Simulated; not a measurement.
BaTiO3: single-point calculation

The run: single-point calculation of BaTiO3 (10 atoms in the cell). Method and program: DFT, PBEsol, plane waves, PAW, no spin polarisation.

The structure derives from an entry of the Crystallography Open Database.

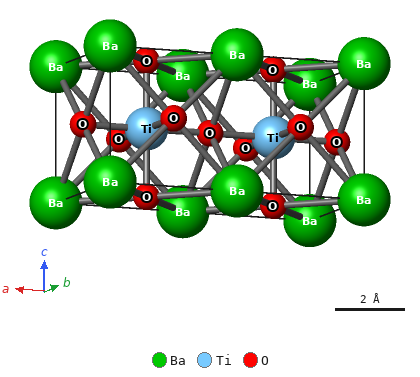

*The structure (ball-and-stick view of the cell of the calculation, seen at an oblique angle).*

**Results in brief**

- outcome: converged
- space group (tolerance 0.01 Å): Pm-3m (221)
- electrons treated: 80
- free energy: −20054.7194 eV
- Fermi energy: 10.556 eV
- pressure: −9.45 GPa
- largest force (length of the vector): under 0.001 eV/Å
- hardware: 1 thread of Arm Neoverse V2, 24 GiB of memory available, shared host
- wall time: 17 s
- peak memory: 0.51 GiB

**Remarks**

Settings noted for this run: kpoints.mp_grid.grid set to [4, 6, 6] (from [3, 5, 5]); hamiltonian.xc set to pbesol (from r2scan); scf.occupations.method set to fermi_dirac (from gaussian); scf.occupations.width set to 0.1 (from 0.0689). The cell is under a tension of 9.4 GPa at this level, so it is not at its volume of zero pressure.

**Input file**
```yaml
crystal:
  lattice:
    - [8.1005367, 0.0, 0.0]
    - [0.0, 4.05026835, 0.0]
    - [0.0, 0.0, 4.05026835]
  atoms:
    - { symbol: Ba, position: [0.0, 0.0, 0.0] }
    - { symbol: Ba, position: [0.5, 0.0, 0.0] }
    - { symbol: Ti, position: [0.25, 0.5, 0.5] }
    - { symbol: Ti, position: [0.75, 0.5, 0.5] }
    - { symbol: O, position: [0.0, 0.5, 0.5] }
    - { symbol: O, position: [0.5, 0.5, 0.5] }
    - { symbol: O, position: [0.25, 0.0, 0.5] }
    - { symbol: O, position: [0.75, 0.0, 0.5] }
    - { symbol: O, position: [0.25, 0.5, 0.0] }
    - { symbol: O, position: [0.75, 0.5, 0.0] }
  symmetry: { tolerance: 0.0003 }
kpoints:
  mp_grid: { grid: [4, 6, 6], shift: [0, 0, 0] }
magnetization:
  spin_polarized: false
scf:
  occupations: { method: fermi_dirac, width: 0.1 }
hamiltonian:
  pseudopotentials: { kind: paw }
  xc: pbesol
basis:
  ecutwfc: 500
output:
  forces: true
  stress: true
  eigenvalues: true
  write_density: true
  write_potential: true
  elf: true
  volumetric_format: npy
```

Launched with:
```bash
dft run input.yaml --threads 1 --pin off --max-ram 2560MiB --backend cpu --events-out ev --progress --plain --runs-dir out
```

**The program's output**
```
Engine: dft, aarch64-unknown-linux-gnu
Pseudopotentials: kind: paw
Pseudopotential: Ba, paw, valence charge 10, recommended cutoff 420 eV (normal), Ba.paw
Pseudopotential: Ti, paw, valence charge 12, recommended cutoff 420 eV (normal), Ti.paw
Pseudopotential: O, paw, valence charge 6, recommended cutoff 420 eV (normal), O.paw
Functional definition: PBEsol
  exchange = pbesol_x
  correlation = pbesol_c
Crystal: 10 atoms, lattice volume = 132.887 Å³
Basis set: ecut = 500 eV, 3429 PW (Γ), exchange–correlation on 120×60×60 points (8 copies of the dense FFT grid, shifted against one another)
Bands: 50, of which v1, the nominal top of the filled ones, is band 40 counted from 1 (39 counted from 0)
Symmetry: 32 space group operations
Space group: Pm-3m (ITA 221), of the structure as read, at distance tolerance 1.5e-3 Å
k-points: 30 of 144
Non-local potential: Ba, projectors of the file, l = 0: 3, l = 1: 2, l = 2: 2, l = 3: 2
Non-local potential: Ti, projectors of the file, l = 0: 3, l = 1: 2, l = 2: 3, l = 3: 1
Non-local potential: O, projectors of the file, l = 0: 2, l = 1: 2, l = 2: 1
PAW form: soft (Blöchl's): semilocal exchange-correlation on the pseudo side does not see the compensation charge
PAW frozen core: Ba, regenerated for the run's functional, and the local potential with it (the file was generated under x = pbe(κ = 0.804, μ = 0.2195149727645171), c = pbe(β = 0.06672455060314922))
PAW frozen core: Ti, regenerated for the run's functional, and the local potential with it (the file was generated under x = pbe(κ = 0.804, μ = 0.2195149727645171), c = pbe(β = 0.06672455060314922))
PAW frozen core: O, regenerated for the run's functional, and the local potential with it (the file was generated under x = pbe(κ = 0.804, μ = 0.2195149727645171), c = pbe(β = 0.06672455060314922))
PAW one-centre angular grid: Ba, 194 points (default); XC on 64 Gauss nodes
PAW one-centre angular grid: Ti, 590 points (default); XC on 64 Gauss nodes
PAW one-centre angular grid: O, 110 points (default); XC on 64 Gauss nodes
Initial density: superposition of atomic densities (neutral atoms: chi_scale 0, normalization atom), corrected by the library's trained network
Initial wavefunctions: pseudopotential atomic-orbital guess
Functional: x = pbesol(κ = 0.804, μ = 0.12345679012345678), c = pbesol(β = 0.046)
SCF iter   1: F=—  HF=-20054.790953 eV  |F-HF|=—  |Δ(HF+E_count)|=         —  Δρ=1.69e-2  dr2=3.38e-1  ethr=1.77e-3  ⟨swp⟩=6.4  Hψ=6377  notcnv=0
preconditioner: auto → Resta (q_TF=auto, 2.507 Å⁻¹)  ε∞=6.0  [insulator: Δε(μ)=1.502 eV  Ē_g=11.537 eV  σ=0.100 eV  W_gap=1.00  n_scr=38 (ndim 8)  ℏωp=25.8 eV  f_vac=0.000  D(μ)=0.00/eV (n_scr^D=0)  ε∞_Penn≈6.0]
SCF iter   2: F=—  HF=-20054.724022 eV  |F-HF|=—  |Δ(HF+E_count)|=   6.69e-2  Δρ=4.42e-3  dr2=3.13e-2  ethr=4.23e-4  ⟨swp⟩=2.0  Hψ=2487  notcnv=0  defer=9
SCF iter   3: F=—  HF=-20054.720150 eV  |F-HF|=—  |Δ(HF+E_count)|=   3.87e-3  Δρ=1.45e-3  dr2=3.30e-3  ethr=3.91e-5  ⟨swp⟩=2.1  Hψ=1884  notcnv=0  defer=9
SCF iter   4: F=—  HF=-20054.719792 eV  |F-HF|=—  |Δ(HF+E_count)|=   3.58e-4  Δρ=1.25e-4  dr2=1.86e-5  ethr=4.12e-6  ⟨swp⟩=1.5  Hψ=1530  notcnv=0  defer=9
SCF iter   5: F=—  HF=-20054.719433 eV  |F-HF|=—  |Δ(HF+E_count)|=   3.59e-4  Δρ=2.94e-5  dr2=9.72e-7  ethr=2.32e-8  ⟨swp⟩=2.0  Hψ=2625  notcnv=0  defer=9
SCF iter   6: F=-20054.719434 eV  HF=-20054.719434 eV  |F-HF|=3.84e-9  |Δ(HF+E_count)|=   6.16e-7  Δρ=8.10e-6  dr2=6.61e-8  ethr=1.25e-10  ⟨swp⟩=11.1  Hψ=11319  notcnv=0
SCF 1 converged in 6 iterations: F = -20054.719434 eV  dr2 = 6.61e-8
  greatest PAW one-centre occupation: 0.999 electrons in one spin orbital (limit 2), on the Ti atom at site 3 (counted from 0), in its partial waves of l = 0
```

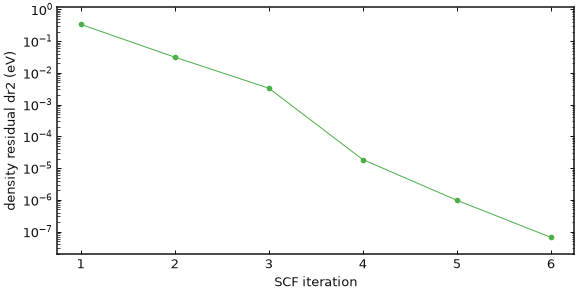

*Convergence of the self-consistent field: density residual dr2 against the SCF iteration.*

The residual falls at every step.

```
SCF converged after 6 iterations
Free energy (F): -20054.719434 eV
Harris-Foulkes:  -20054.719434 eV  (|F-HF|=3.84e-9)
Internal energy: -20054.719308 eV  (E = F + TS)
E sigma→0 (E₀):  -20054.719371 eV
Entropy (-TS):   -0.000126 eV (-0.013 meV/atom)
Fermi energy:    10.555667 eV
--- Per-component energies (eV) ---
  E_band       = -328.941355
  E_kinetic    = 1923.517748
  E_local      = -4265.582024  (includes V_loc(G=0)·N_el)
  E_nonlocal   = 413.938416
  E_hartree    = 1649.069238
  E_xc         = -969.162791
  E_vxc        = -1081.739642  (∫ρ·V_xc dr)
  E_paw        = -13232.095662  (= ΣΔE_a)
  E_vpaw       = -617.227485  (= ΣTr[D̂ρ^β])
  E_aug_tail   = 0.005958  (compensation charges beyond the density's cutoff)
  E_ewald      = -5575.203554
  E_core_change = 0.793362  (= ΣΔE_core)
  E_smearing   = -0.000126  (= −TS)
  E_closure    = -0.000000  (closes the sum)
  Σ components = -20054.719434   (vs F -20054.719434, Δ=0.00e0)
--- Forces (eV/Å), atoms counted from 1 ---
  atom   1  Ba    -0.00000000    -0.00000000     0.00000000
  atom   2  Ba     0.00000000     0.00000000    -0.00000000
  atom   3  Ti     0.00000000     0.00000000     0.00000000
  atom   4  Ti     0.00000000     0.00000000     0.00000000
  atom   5  O      0.00000000     0.00000000    -0.00000000
  atom   6  O     -0.00000000     0.00000000    -0.00000000
  atom   7  O      0.00000000     0.00000000     0.00000000
  atom   8  O      0.00000000     0.00000000     0.00000000
  atom   9  O     -0.00000000     0.00000000     0.00000000
  atom  10  O     -0.00000000     0.00000000    -0.00000000
  max |Σ_I F_I| component: 8.24e-29 eV/Å
--- Stress (GPa, compression-positive) ---
       -9.452608       0.000000       0.000000
        0.000000      -9.448175       0.000000
        0.000000       0.000000      -9.448175
  P = ⅓ Tr σ = -9.4497 GPa (-94.497 kbar)
--- Band table (eV; the first three rows and the last of 30) ---
  k-point 0: bands = ["-46.7695", "-46.7688", "-23.1261", "-23.0822", "-23.0822", "-23.0821", "-23.0804", "-23.0804", "-15.0147", "-14.9122", "-7.1993", "-7.0229", "-6.3313", "-6.3310", "-6.3004", "-6.0808", "-0.1975", "-0.1975", "-0.1974", "-0.0407", "-0.0407", "0.1684", "5.7687", "6.9654", "6.9654", "7.3633", "7.3635", "7.3635", "7.7614", "7.8584", "7.8722", "7.8722", "8.5942", "8.5942", "8.5943", "8.9821", "8.9821", "9.5254", "9.5254", "9.5254", "11.3573", "11.3573", "11.3573", "11.4799", "13.0213", "13.0213", "13.4250", "13.4251", "13.4291", "14.6615"]
  k-point 1: bands = ["-46.7693", "-46.7686", "-23.1254", "-23.0932", "-23.0912", "-23.0817", "-23.0817", "-23.0800", "-14.9896", "-14.8955", "-7.0806", "-7.0340", "-6.3236", "-6.3102", "-6.2828", "-6.1329", "-0.1597", "-0.1596", "-0.1043", "-0.0998", "0.0047", "0.0580", "5.7224", "6.7901", "6.8195", "6.9511", "6.9889", "7.2971", "7.2972", "7.6691", "8.0855", "8.3230", "8.3231", "8.3849", "8.6560", "8.6563", "8.8244", "8.9112", "9.3476", "9.3477", "11.3871", "11.8559", "11.8559", "11.9328", "13.0250", "13.0637", "13.4261", "13.8420", "14.0825", "15.1268"]
  k-point 2: bands = ["-46.7690", "-46.7683", "-23.1240", "-23.1152", "-23.1127", "-23.0808", "-23.0808", "-23.0791", "-14.9383", "-14.8617", "-7.1300", "-6.8126", "-6.3083", "-6.2695", "-6.2388", "-6.1774", "-0.2003", "-0.1477", "-0.0813", "-0.0813", "0.0785", "0.0993", "5.6046", "6.0290", "6.1531", "6.1998", "7.0522", "7.0969", "7.0969", "7.2836", "7.9763", "7.9763", "8.0205", "8.0818", "8.1587", "8.5714", "8.6667", "9.0903", "9.0903", "9.4391", "11.4484", "12.6603", "12.6603", "12.6907", "13.0338", "13.2715", "13.4281", "14.1637", "14.9840", "16.0940"]
  k-point 29: bands = ["-46.7678", "-46.7678", "-23.1223", "-23.1223", "-23.1223", "-23.1223", "-23.1000", "-23.1000", "-14.8155", "-14.8155", "-6.3977", "-6.3977", "-6.2142", "-6.2142", "-6.2142", "-6.2142", "-0.5596", "-0.5596", "-0.5596", "-0.5596", "-0.4052", "-0.4052", "5.4266", "5.4266", "5.9475", "5.9475", "6.5734", "6.5734", "6.7318", "6.7318", "7.2454", "7.2454", "7.2454", "7.2454", "9.1608", "9.1608", "9.1608", "9.1608", "9.6403", "9.6403", "13.3257", "13.3257", "13.3257", "13.3257", "13.5505", "13.5505", "15.6026", "15.6026", "16.9062", "16.9062"]
```

**File v_z.tsv**
```
# z_ang	v_es[eV]	v_tot[eV]
# format = dft-planar-average/11
# xc	pbesol
# density_cutoff_ev	2000
# datasets	Ba=:simpson_from_first_knot:soft:shift=-1146388	Ti=:simpson_from_first_knot:soft:shift=-797321	O=:simpson_from_first_knot:soft:shift=-234619
# lattice	8.100536700	0.000000000	0.000000000
# lattice	0.000000000	4.050268350	0.000000000
# lattice	0.000000000	0.000000000	4.050268350
# sites	10
# site	56	0.000000000	0.000000000	0.000000000
# site	56	4.050268350	0.000000000	0.000000000
# site	22	2.025134175	2.025134175	2.025134175
# site	22	6.075402525	2.025134175	2.025134175
# site	8	0.000000000	2.025134175	2.025134175
# site	8	4.050268350	2.025134175	2.025134175
# site	8	2.025134175	0.000000000	2.025134175
# site	8	6.075402525	0.000000000	2.025134175
# site	8	2.025134175	2.025134175	0.000000000
# site	8	6.075402525	2.025134175	0.000000000
0.000000	7.066164e-1	-1.192335e1
0.135009	1.086053e0	-1.142670e1
0.270018	2.148236e0	-1.000323e1
0.405027	3.720033e0	-7.887394e0
0.540036	5.625557e0	-5.302302e0
0.675045	7.547680e0	-2.708742e0
0.810054	8.962762e0	-7.367183e-1
0.945063	9.958973e0	5.484400e-1
1.080072	1.040393e1	1.032550e0
1.215081	1.010743e1	5.048676e-1
1.350089	8.873977e0	-1.443905e0
1.485098	6.481239e0	-4.819874e0
1.620107	3.896838e0	-8.375627e0
1.755116	1.718985e0	-1.134205e1
1.890125	2.050978e-1	-1.336131e1
2.025134	-3.385504e-1	-1.407872e1
2.160143	2.050978e-1	-1.336131e1
2.295152	1.718985e0	-1.134205e1
2.430161	3.896838e0	-8.375627e0
2.565170	6.481239e0	-4.819874e0
2.700179	8.873977e0	-1.443905e0
2.835188	1.010743e1	5.048676e-1
2.970197	1.040393e1	1.032550e0
3.105206	9.958973e0	5.484400e-1
3.240215	8.962762e0	-7.367183e-1
3.375224	7.547680e0	-2.708742e0
3.510233	5.625557e0	-5.302302e0
3.645242	3.720033e0	-7.887394e0
3.780250	2.148236e0	-1.000323e1
3.915259	1.086053e0	-1.142670e1
```

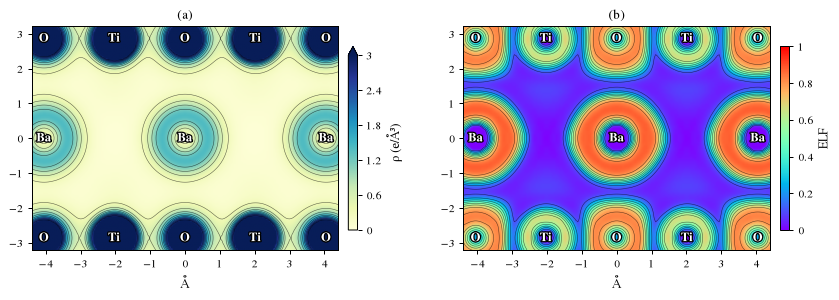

*(a) valence charge density (pseudo); (b) electron localisation function on the (011) plane of the calculation cell.*

Atoms in the plane: Ba, Ti and O. Ti–O (2.03 Å): ρ at the midpoint is about 0.6 e/Å³; the ELF is about 0.20 at the midpoint. Away from the nuclei the density in this plane falls to 0.04 e/Å³ at its lowest. The strong features right at Ba and Ti lie inside the PAW spheres (semicore, d or f shells) and say nothing about bonding. In a PAW calculation such maps are meaningful between the atoms, not at the nuclei.

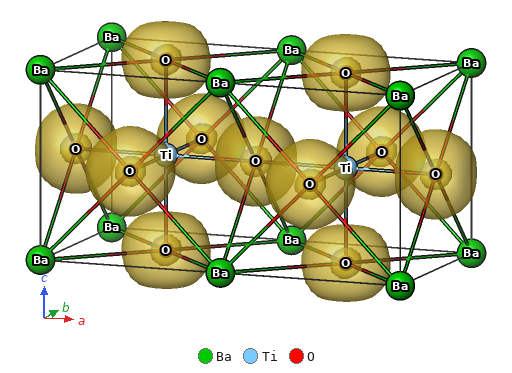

*Isosurface of the ELF at 0.65 (yellow), seen slightly off an axis. Only the valence region is drawn (cores and ρ < 0.01 e/Å³ removed). Sticks mark near contacts. The outline is the calculation cell.*

Values along some short contacts: Ti–O (2.03 Å): the ELF is about 0.20 at the midpoint. Ba–O (2.86 Å): the ELF is about 0.10 at the midpoint (ionic bonding with no shared pair).
